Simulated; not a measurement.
## Single-point calculation, with input and output: MgO2 (part 2 of 2)

MgO2 (Pnma, 12 atoms in the cell); DFT PBEsol, scalar-relativistic, plane waves, PAW, spin-polarised; cutoff 420 eV, 2×6×4 k-mesh, Gaussian smearing of 0.1 eV, collinear spins. The structure was made by swapping elements on the sites of another compound; it need not be a known phase. It belongs to a series of runs on one base structure; here: Al -> Mg on all its sites.

Geometry of the input (Å; fractional positions):
```
9.7095  0.0000  0.0000
0.0000  3.0224  0.0000
0.0000  0.0000  5.0209
Mg 0.1616  0.2500  0.9539
Mg 0.8384  0.7500  0.0461
Mg 0.3384  0.7500  0.4539
Mg 0.6616  0.2500  0.5461
O  0.7732  0.2500  0.2385
O  0.2268  0.7500  0.7615
O  0.7268  0.7500  0.7385
O  0.2732  0.2500  0.2615
O  0.9652  0.2500  0.8468
O  0.0348  0.7500  0.1532
O  0.5348  0.7500  0.3468
O  0.4652  0.2500  0.6532
```

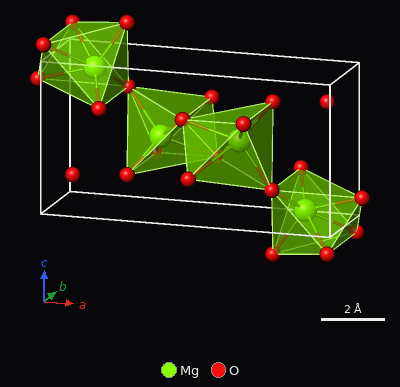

Figure 1. The structure (polyhedral view of the cell of the calculation, seen slightly off an axis; polyhedra are completed across the faces of the cell). An atom can appear more than once, as a periodic image.

Log, continued
```
SCF iter   1: F=—  HF=-12133.895740 eV  |F-HF|=—  |Δ(HF+E_count)|=         —  Δρ=1.01e-1 (↑1.01e-1 ↓1.00e-1)  dr2=5.63e1  dr2_m=4.31e0  M=1.183 μB ∫|m|=1.909 μB  β_m=0.30  ethr=3.10e-3  ⟨swp⟩=7.0  Hψ=12837  notcnv=0  defer=36
preconditioner: auto → Kerker (q_TF=auto, 2.504 Å⁻¹)  [metal: Δε(μ)=0.003 eV  Ē_g=15.286 eV  σ=0.100 eV  W_gap=0.02  n_scr=36 (ndim 8)  ℏωp=22.9 eV  f_vac=0.094  D(μ)=11.11/eV (n_scr^D=124)]
spin=Collinear: Kerker preconditioning applied to the charge; magnetization (m = ρ↑ − ρ↓) channel mixes plain (no charge-response kernel on spin).
SCF iter   2: F=—  HF=-12127.249455 eV  |F-HF|=—  |Δ(HF+E_count)|=    6.65e0  Δρ=5.73e-2 (↑3.43e-2 ↓5.73e-2)  dr2=6.36e0  dr2_m=8.36e-1  M=5.924 μB ∫|m|=6.043 μB  β_m=0.30  ethr=3.10e-3  ⟨swp⟩=3.0  Hψ=5146  notcnv=0  defer=452
SCF iter   3: F=—  HF=-12126.540185 eV  |F-HF|=—  |Δ(HF+E_count)|=   7.09e-1  Δρ=3.68e-2 (↑2.13e-2 ↓3.68e-2)  dr2=4.63e0  dr2_m=3.22e-1  M=5.324 μB ∫|m|=5.475 μB  β_m=0.30  ethr=3.10e-3  ⟨swp⟩=2.3  Hψ=3616  notcnv=0  defer=438
SCF iter   4: F=—  HF=-12125.612290 eV  |F-HF|=—  |Δ(HF+E_count)|=   9.28e-1  Δρ=4.83e-2 (↑4.83e-2 ↓3.10e-2)  dr2=4.95e0  dr2_m=1.16e0  M=7.999 μB ∫|m|=8.047 μB  β_m=1.00  ethr=3.10e-3  ⟨swp⟩=2.8  Hψ=5055  notcnv=0  defer=440
SCF iter   5: F=—  HF=-12125.348685 eV  |F-HF|=—  |Δ(HF+E_count)|=   2.64e-1  Δρ=1.98e-2 (↑1.88e-2 ↓1.98e-2)  dr2=6.38e-1  dr2_m=3.49e-1  M=7.873 μB ∫|m|=8.008 μB  β_m=0.30  ethr=3.10e-3  ⟨swp⟩=2.3  Hψ=4097  notcnv=0  defer=445
SCF iter   6: F=—  HF=-12125.451757 eV  |F-HF|=—  |Δ(HF+E_count)|=   1.03e-1  Δρ=2.96e-2 (↑6.64e-3 ↓2.96e-2)  dr2=1.51e0  dr2_m=3.48e-1  M=7.505 μB ∫|m|=7.666 μB  β_m=0.30  ethr=7.25e-4  ⟨swp⟩=2.1  Hψ=3117  notcnv=0  defer=445
SCF iter   7: F=—  HF=-12125.402698 eV  |F-HF|=—  |Δ(HF+E_count)|=   4.91e-2  Δρ=1.05e-2 (↑9.64e-3 ↓1.05e-2)  dr2=1.47e-1  dr2_m=9.19e-2  M=7.978 μB ∫|m|=8.110 μB  β_m=0.30  ethr=7.25e-4  ⟨swp⟩=2.3  Hψ=3655  notcnv=0  defer=447
SCF iter   8: F=—  HF=-12125.422680 eV  |F-HF|=—  |Δ(HF+E_count)|=   2.00e-2  Δρ=9.54e-3 (↑7.11e-3 ↓9.54e-3)  dr2=6.07e-2  dr2_m=8.50e-2  M=7.997 μB ∫|m|=8.136 μB  β_m=0.30  ethr=1.67e-4  ⟨swp⟩=2.6  Hψ=5036  notcnv=0  defer=450
Mixer restart at iter 8: flushing history
spin-set hold released at iteration 8 (site moments contracting): the magnetisation degrees of freedom join the quasi-Newton model from the next iteration; the mixer history was flushed
SCF iter   9: F=—  HF=-12125.459006 eV  |F-HF|=—  |Δ(HF+E_count)|=   3.63e-2  Δρ=7.31e-3 (↑5.56e-3 ↓7.31e-3)  dr2=4.86e-2  dr2_m=5.05e-2  M=8.000 μB ∫|m|=8.145 μB  β_m=0.65  ethr=6.89e-5  ⟨swp⟩=1.0  Hψ=2451  notcnv=0  defer=450
SCF iter  10: F=—  HF=-12125.512574 eV  |F-HF|=—  |Δ(HF+E_count)|=   5.36e-2  Δρ=1.08e-3 (↑9.17e-4 ↓1.08e-3)  dr2=1.88e-2  dr2_m=2.18e-4  M=8.000 μB ∫|m|=8.169 μB  β_m=0.82  ethr=5.53e-5  ⟨swp⟩=2.0  Hψ=3885  notcnv=0  defer=450
SCF iter  11: F=—  HF=-12125.515752 eV  |F-HF|=—  |Δ(HF+E_count)|=   3.18e-3  Δρ=2.03e-3 (↑5.24e-4 ↓2.03e-3)  dr2=9.79e-3  dr2_m=1.44e-3  M=8.000 μB ∫|m|=8.170 μB  β_m=0.91  ethr=2.14e-5  ⟨swp⟩=1.3  Hψ=2894  notcnv=0  defer=450
SCF iter  12: F=—  HF=-12125.517443 eV  |F-HF|=—  |Δ(HF+E_count)|=   1.69e-3  Δρ=1.92e-3 (↑6.59e-4 ↓1.92e-3)  dr2=1.17e-2  dr2_m=8.06e-4  M=8.000 μB ∫|m|=8.169 μB  β_m=0.77  ethr=1.11e-5  ⟨swp⟩=2.0  Hψ=3489  notcnv=0  defer=450
SCF iter  13: F=—  HF=-12125.517581 eV  |F-HF|=—  |Δ(HF+E_count)|=   1.38e-4  Δρ=2.99e-4 (↑2.42e-4 ↓2.99e-4)  dr2=9.04e-4  dr2_m=1.55e-5  M=8.000 μB ∫|m|=8.169 μB  β_m=0.80  ethr=1.11e-5  ⟨swp⟩=1.4  Hψ=2693  notcnv=0  defer=450
SCF iter  14: F=—  HF=-12125.518094 eV  |F-HF|=—  |Δ(HF+E_count)|=   5.13e-4  Δρ=1.32e-4 (↑8.66e-5 ↓1.32e-4)  dr2=1.41e-4  dr2_m=5.50e-6  M=8.000 μB ∫|m|=8.169 μB  β_m=0.90  ethr=1.03e-6  ⟨swp⟩=2.1  Hψ=3413  notcnv=0  defer=450
SCF iter  15: F=—  HF=-12125.518222 eV  |F-HF|=—  |Δ(HF+E_count)|=   1.28e-4  Δρ=1.29e-4 (↑2.62e-5 ↓1.29e-4)  dr2=3.32e-5  dr2_m=5.45e-6  M=8.000 μB ∫|m|=8.169 μB  β_m=0.95  ethr=1.60e-7  ⟨swp⟩=2.0  Hψ=3462  notcnv=0  defer=450
SCF iter  16: F=—  HF=-12125.518368 eV  |F-HF|=—  |Δ(HF+E_count)|=   1.46e-4  Δρ=9.97e-6 (↑6.66e-6 ↓9.97e-6)  dr2=4.31e-7  dr2_m=1.29e-8  M=8.000 μB ∫|m|=8.169 μB  β_m=0.98  ethr=3.77e-8  ⟨swp⟩=2.0  Hψ=3388  notcnv=0  defer=450
SCF iter  17: F=—  HF=-12125.518369 eV  |F-HF|=—  |Δ(HF+E_count)|=   1.85e-7  Δρ=6.67e-6 (↑2.46e-6 ↓6.67e-6)  dr2=1.24e-7  dr2_m=9.96e-9  M=8.000 μB ∫|m|=8.169 μB  β_m=0.99  ethr=4.90e-10  ⟨swp⟩=2.1  Hψ=3900  notcnv=0  defer=450
SCF iter  18: F=-12125.518369 eV  HF=-12125.518369 eV  |F-HF|=7.03e-9  |Δ(HF+E_count)|=   1.97e-8  Δρ=2.15e-6 (↑1.30e-6 ↓2.15e-6)  dr2=1.58e-8  dr2_m=7.92e-10  M=8.000 μB ∫|m|=8.169 μB  ethr=1.14e-10  ⟨swp⟩=11.8  Hψ=13499  notcnv=0
SCF 1 converged in 18 iterations: F = -12125.518369 eV  dr2 = 1.58e-8
  greatest PAW one-centre occupation: 1.000 electrons in one spin orbital (limit 2), on the Mg atom at site 3 (counted from 0), in its partial waves of l = 1
SCF converged after 18 iterations
Magnetization: 8.0000 μB (48.0000 up, 40.0000 down)
Absolute magnetization: 8.1707 μB (∫|ρ↑−ρ↓|, with the PAW one-centre terms)
Spin contamination: 0.0326 ħ² per cell (⟨S²⟩ above its minimum at these occupations)
Per-site moments (μB) at R_I (Å): [(-0.002321903279991412, 0.7783895101513087), (-0.0023219032799911424, 0.778389510151309), (-0.002321903279991203, 0.7783895101513087), (-0.0023219032799913553, 0.7783895101513087), (0.6404538889274791, 0.7783895101513087), (0.6404538889274791, 0.7783895101513087), (0.6404538889274791, 0.778389510151309), (0.6404538889274789, 0.7783895101513087), (1.104018358657974, 0.8173007878634155), (1.1040183586579744, 0.8173007878634155), (1.1040183586579755, 0.8173007878634159), (1.104018358657976, 0.8173007878634163)]
Free energy (F): -12125.518369 eV
Harris-Foulkes:  -12125.518369 eV  (|F-HF|=7.03e-9)
Internal energy: -12125.491862 eV  (E = F + TS)
E sigma→0 (E₀):  -12125.505115 eV
Entropy (-TS):   -0.026507 eV (-2.209 meV/atom)
Fermi energy:    2.567763 eV
--- Per-component energies (eV) ---
  E_band       = -1576.004687
  E_kinetic    = 1691.478677
  E_local      = -10283.910925  (includes V_loc(G=0)·N_el)
  E_nonlocal   = 777.906157
  E_hartree    = 3753.370527
  E_xc         = -692.899417
  E_vxc        = -890.225596  (∫ρ·V_xc dr)
  E_paw        = -2335.689083  (= ΣΔE_a)
  E_vpaw       = -378.015808  (= ΣTr[D̂ρ^β])
  E_aug_tail   = 0.018792  (compensation charges beyond the density's cutoff)
  E_ewald      = -5036.284342
  E_core_change = 0.517752  (= ΣΔE_core)
  E_smearing   = -0.026507  (= −TS)
  E_closure    = -0.000000  (closes the sum)
  Σ components = -12125.518369   (vs F -12125.518369, Δ=0.00e0)
--- Forces (eV/Å), atoms counted from 1 ---
  atom   1  Mg    -0.61403536     0.00000000     0.23062926
  atom   2  Mg     0.61403536     0.00000000    -0.23062926
  atom   3  Mg     0.61403536     0.00000000     0.23062926
  atom   4  Mg    -0.61403536     0.00000000    -0.23062926
  atom   5  O      0.01185102     0.00000000     0.09396035
  atom   6  O     -0.01185102     0.00000000    -0.09396035
  atom   7  O     -0.01185102     0.00000000     0.09396035
  atom   8  O      0.01185102     0.00000000    -0.09396035
  atom   9  O     -0.34835766     0.00000000     0.00369496
  atom  10  O      0.34835766     0.00000000    -0.00369496
  atom  11  O      0.34835766     0.00000000     0.00369496
  atom  12  O     -0.34835766     0.00000000    -0.00369496
  max |Σ_I F_I| component: 1.47e-17 eV/Å
--- Stress (GPa, compression-positive) ---
        9.143284       0.000000      -0.000000
        0.000000      13.230384      -0.000000
       -0.000000      -0.000000       9.350019
  P = ⅓ Tr σ = 10.5746 GPa (105.746 kbar)
--- Band table (eV; the first three rows and the last of 48) ---
  k-point 0 ↑: bands = ["-68.2735", "-68.2731", "-68.2722", "-68.2718", "-35.2587", "-35.2559", "-35.2536", "-35.2463", "-35.2438", "-35.2351", "-35.2292", "-35.2277", "-35.2155", "-35.2141", "-35.2104", "-35.2091", "-15.6549", "-15.4691", "-14.4223", "-14.0894", "-13.7765", "-13.6877", "-13.4978", "-13.4967", "-2.0265", "-1.1547", "-0.9573", "-0.7500", "-0.6976", "-0.4785", "-0.0448", "0.0161", "0.2133", "0.2350", "0.3356", "1.1023", "1.1633", "1.3023", "1.4151", "1.4282", "1.5948", "1.6504", "1.7719", "1.8034", "1.8830", "1.9739", "1.9872", "2.1682", "9.3395", "11.1489", "11.5108", "13.4609", "13.9934", "14.4769", "14.8805", "15.1081", "15.3218", "15.5203", "16.1416", "16.7339"]
  k-point 1 ↑: bands = ["-68.2733", "-68.2729", "-68.2724", "-68.2720", "-35.2589", "-35.2577", "-35.2521", "-35.2474", "-35.2410", "-35.2338", "-35.2309", "-35.2285", "-35.2147", "-35.2134", "-35.2112", "-35.2098", "-15.6114", "-15.4787", "-14.3279", "-14.0539", "-13.8525", "-13.8000", "-13.5071", "-13.4991", "-1.9013", "-1.1462", "-0.8626", "-0.7522", "-0.7386", "-0.0501", "-0.0264", "0.0169", "0.0451", "0.1241", "0.4191", "1.0770", "1.2580", "1.3266", "1.3619", "1.4507", "1.5236", "1.5605", "1.6382", "1.7151", "1.7315", "1.8471", "1.9883", "2.1273", "9.9217", "11.5554", "11.6523", "13.0842", "13.7922", "13.8628", "15.0104", "15.2619", "15.5970", "15.7358", "16.3553", "16.8353"]
  k-point 2 ↑: bands = ["-68.2728", "-68.2728", "-68.2724", "-68.2724", "-35.2590", "-35.2590", "-35.2499", "-35.2499", "-35.2355", "-35.2355", "-35.2309", "-35.2309", "-35.2129", "-35.2129", "-35.2116", "-35.2116", "-15.5276", "-15.5276", "-14.0903", "-14.0903", "-13.9531", "-13.9531", "-13.5122", "-13.5122", "-1.5740", "-1.5740", "-0.6445", "-0.6445", "-0.3016", "-0.3016", "0.0043", "0.0043", "0.1495", "0.1495", "0.6482", "0.6482", "1.1805", "1.1805", "1.4764", "1.4764", "1.5267", "1.5267", "1.5691", "1.5691", "1.6892", "1.6892", "2.0439", "2.0439", "11.1412", "11.1412", "12.4735", "12.4735", "13.3180", "13.3180", "15.1510", "15.1510", "16.2202", "16.2202", "16.8278", "16.8278"]
  k-point 23 ↓: bands = ["-68.2763", "-68.2763", "-68.2763", "-68.2763", "-35.2729", "-35.2729", "-35.2729", "-35.2729", "-35.2481", "-35.2481", "-35.2481", "-35.2481", "-35.2355", "-35.2355", "-35.2355", "-35.2355", "-12.6036", "-12.6036", "-12.6036", "-12.6036", "-12.2589", "-12.2589", "-12.2589", "-12.2589", "-0.5102", "-0.5102", "-0.5102", "-0.5102", "0.1368", "0.1368", "0.1368", "0.1368", "1.5835", "1.5835", "1.5835", "1.5835", "2.2870", "2.2870", "2.2870", "2.2870", "2.9301", "2.9301", "2.9301", "2.9301", "4.3206", "4.3206", "4.3206", "4.3206", "13.9259", "13.9259", "13.9259", "13.9259", "15.2416", "15.2416", "15.2416", "15.2416", "16.7203", "16.7203", "16.7203", "16.7203"]
--- Löwdin populations: 12 sites ---
  site symbol       q [e]    m [muB]
     0     Mg      8.3983    -0.0219
     1     Mg      8.3983    -0.0219
     2     Mg      8.3983    -0.0219
     3     Mg      8.3983    -0.0219
     4      O      6.9223     0.7869
     5      O      6.9223     0.7869
     6      O      6.9223     0.7869
     7      O      6.9223     0.7869
     8      O      6.5795     1.2554
     9      O      6.5795     1.2554
    10      O      6.5795     1.2554
    11      O      6.5795     1.2554
  spilling = 0.004538 (of n_electrons = 88.000000)
```

File populations.tsv
```
# site	symbol	l	j	q_up	q_dn
# orbitals = lowdin
# n_electrons = 88.000000
# spilling = 0.004538
0	Mg	0_2S	-	0.998669	0.998581
0	Mg	0_3S	-	0.189712	0.211772
0	Mg	1_2P	-	2.999850	2.999758
1	Mg	0_2S	-	0.998669	0.998581
1	Mg	0_3S	-	0.189712	0.211772
1	Mg	1_2P	-	2.999850	2.999758
2	Mg	0_2S	-	0.998669	0.998581
2	Mg	0_3S	-	0.189712	0.211772
2	Mg	1_2P	-	2.999850	2.999758
3	Mg	0_2S	-	0.998669	0.998581
3	Mg	0_3S	-	0.189712	0.211772
3	Mg	1_2P	-	2.999850	2.999758
4	O	0_2S	-	0.939559	0.934182
4	O	1_2P	-	2.915078	2.133516
5	O	0_2S	-	0.939559	0.934182
5	O	1_2P	-	2.915078	2.133516
6	O	0_2S	-	0.939559	0.934182
6	O	1_2P	-	2.915078	2.133516
7	O	0_2S	-	0.939559	0.934182
7	O	1_2P	-	2.915078	2.133516
8	O	0_2S	-	0.965641	0.957307
8	O	1_2P	-	2.951813	1.704728
9	O	0_2S	-	0.965641	0.957307
9	O	1_2P	-	2.951813	1.704728
10	O	0_2S	-	0.965641	0.957307
10	O	1_2P	-	2.951813	1.704728
11	O	0_2S	-	0.965641	0.957307
11	O	1_2P	-	2.951813	1.704728
```

Key numbers

```json
{"quantity": "outcome", "value": "converged"}
{"quantity": "space group (tolerance 0.01 Å)", "value": "Pnma (62)"}
{"quantity": "electrons treated", "value": "88"}
{"quantity": "free energy", "value": "−12125.5184 eV"}
{"quantity": "Fermi energy", "value": "2.568 eV"}
{"quantity": "gap on the k-point mesh", "value": "none (metallic)"}
{"quantity": "net moment of the cell", "value": "8.00 μB"}
{"quantity": "integrated absolute moment", "value": "8.17 μB"}
{"quantity": "pressure", "value": "10.57 GPa"}
{"quantity": "largest force (length of the vector)", "value": "0.656 eV/Å"}
{"quantity": "hardware", "value": "2 threads of Arm Neoverse V1, 24 GiB of memory available, shared host"}
{"quantity": "wall time", "value": "26 s (CPU time 49 s)"}
{"quantity": "peak memory", "value": "0.59 GiB"}
```

The cell is under a pressure of 10.6 GPa at this level, so it is not at its volume of zero pressure.
